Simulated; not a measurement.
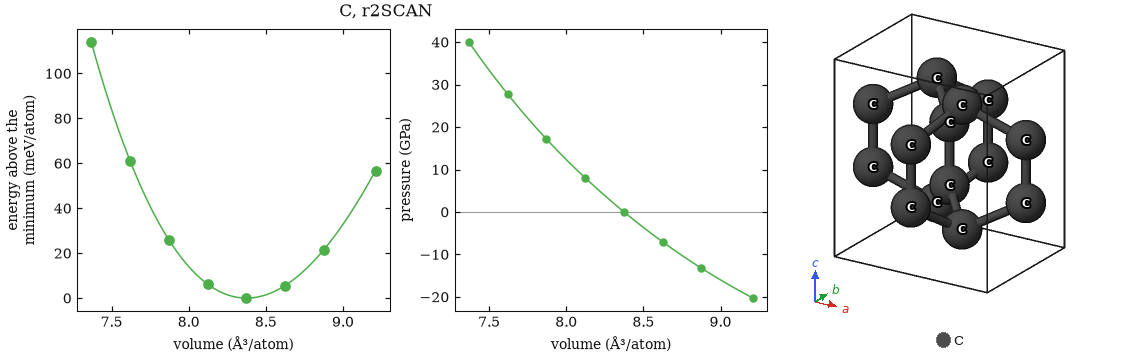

Caption: Energy above the minimum and pressure against volume for C, space group P6/mmm (No. 191). The conventional cell is drawn beside the plot.

A third-order Birch–Murnaghan fit gives V0 = 8.37 Å³/atom, B0 = 251 GPa and B′ = 3.4. The energy above the minimum is 113.9 meV/atom at volume 7.369 Å³/atom and 56.8 meV/atom at 9.211 Å³/atom; the lowest computed point is at volume 8.374 Å³/atom (0.0 meV/atom), and no other minimum shows. The pressure falls from 39.97 GPa at volume 7.369 Å³/atom to −20.28 GPa at 9.211 Å³/atom, and changes sign near 8.37 Å³/atom.

Computed with an electronic-structure code: third-order Birch-Murnaghan fit to density functional energies at scaled volumes of the given relaxed cell, shape and atoms relaxed at each volume (as far as symmetry leaves them free); energies count from the fitted minimum; plane waves with PAW datasets, Γ-centred k mesh. Level: r2SCAN, no spin polarisation.

wave cutoff 500 eV; k mesh 12×12×8; occupations Gaussian; smearing width 0.1 eV.

Cell as given: a = 4.824 Å, b = 4.824 Å, c = 4.155 Å, α = 90.00°, β = 90.00°, γ = 120.00°; 10 atoms.

Limits of the calculation: a crossing between the sampled k points may be missed.

Wall time of the runs with 10 atoms in the input, where recorded: r2SCAN cell relaxation, 42 s; r2SCAN fixed-volume relaxation (7 runs), 63 to 81 s each. They ran on 2 threads of Arm Neoverse V2. The times give a sense of scale, and aren't a controlled comparison. The hosts were shared, and the program was a development build.
